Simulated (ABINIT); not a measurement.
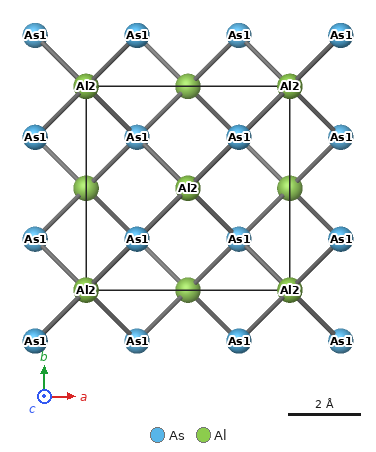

Starting structure of a crystal of AlAs (set up in F-43m). Style: ball-and-stick. Shown: the conventional cell (4 times the calculation's cell), along the c axis. Lengths and directions refer to the drawn axes.

The run lets cell and atoms move.

These are results of Kohn-Sham DFT of a periodic cell, LDA, PseudoDojo NC SR LDA v0.4.1 standard (ABINIT), not measurements.

Input
```
# Pseudopotentials
pp_dirpath "./"
pseudos "As.upf, Al.upf"

# Structure
acell 3*1.0
rprim
     0.0000000000     5.3486808231     5.3486808231
     5.3486808231     0.0000000000     5.3486808231
     5.3486808231     5.3486808231     0.0000000000
ntypat 2
znucl 33 13
natom 2
typat 1 2
chkprim 0
chksymtnons 0
tolsym 1.0e-6
xred
            3/4            3/4            3/4
            0.0            0.0            0.0

# Plane-wave basis
ecut 40.0
ecutsm 0.5

# k points
kptopt 1
ngkpt 6 6 6
nshiftk 1
shiftk 0.0 0.0 0.0

# Exchange and correlation
ixc 7

# Bands and occupations
nband 13
occopt 3
tsmear 0.05 eV

# SCF cycle
nstep 80
tolvrs 1.0e-12

# Output
iomode 3
prteig 0
prtebands 0
prtwf 0
prtden 0

# Relaxation
ionmov 2
optcell 2
ntime 50
tolmxf 2.0e-5
dilatmx 1.08
```

Run as
```bash
abinit run.abi > log 2>&1
```

> What does the optimiser find from here?

The atoms keep their places relative to the cell (all moves are under 0.005 Å). The drawn cell changes as follows: a = b = c 5.661 → 5.625 Å (−0.6 %); the volume changes by −1.9 %. Near-neighbour distances that change, for instance: As1–Al2 2.451 → 2.436 Å. The space group stays F-43m (No. 216). After 3 geometry steps the energy has fallen by 1.9 meV per atom. All forces vanish by symmetry, so only the cell relaxes. The pressure goes from −1.38 to 0.00 GPa.

History of the run:

```json
{"step": "0", "E − E(0), meV/atom": "0.00", "pressure, GPa": "-1.38", "volume, Å³/atom": "22.675"}
{"step": "1", "E − E(0), meV/atom": "-0.73", "pressure, GPa": "-1.08", "volume, Å³/atom": "22.580"}
{"step": "2", "E − E(0), meV/atom": "-1.86", "pressure, GPa": "0.02", "volume, Å³/atom": "22.240"}
{"step": "3", "E − E(0), meV/atom": "-1.86", "pressure, GPa": "0.00", "volume, Å³/atom": "22.246"}
```

Cost: the LDA cell relaxation behind this (2 atoms in its input) took 4.6 min of wall time on one thread of Intel Xeon at 2.5 GHz (Skylake/Cascade Lake). The host was shared, so the time is rough.
